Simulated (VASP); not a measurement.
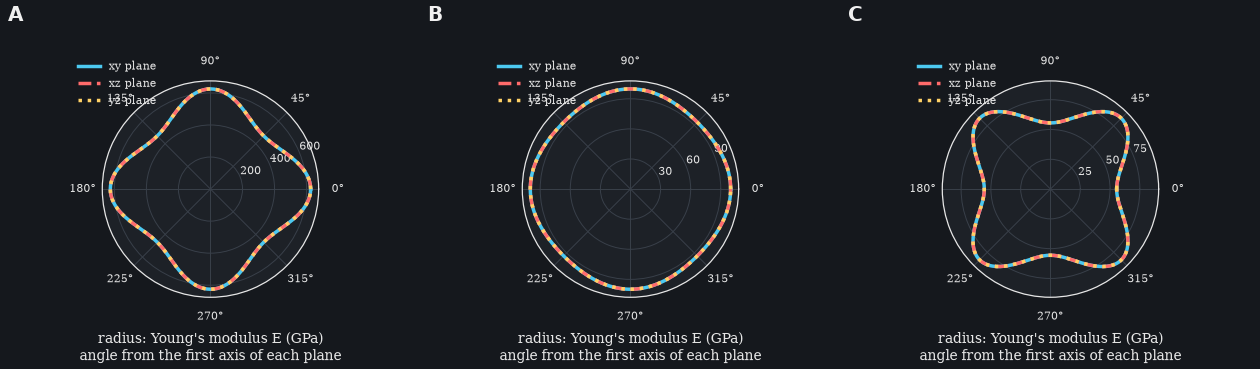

Each panel shows the Young's modulus as a function of direction in the xy, xz and yz planes for one of these solids: BaO, Fm-3m (No. 225), 22.1 Å³/atom; InP, F-43m (No. 216), 26.4 Å³/atom; NbC, Fm-3m (No. 225), 11.3 Å³/atom.

Method: plane-wave DFT, no spin polarisation; elastic constants in Voigt order on the axes of the given cell (VASP 6.6.1). Level: PBE.

Q: Which panel belongs to which solid?

A: A is NbC (E along x, y, z: 625, 625, 625 GPa); B is BaO (E along x, y, z: 99.9, 99.9, 99.9 GPa); C is InP (E along x, y, z: 55.5, 55.5, 55.5 GPa).

Run times: 3 timed runs behind this (inputs of 2 atoms) took 18 to 37 min of wall time each, on one MPI rank of various Intel Xeon processors. The hosts were shared, so the times are rough.
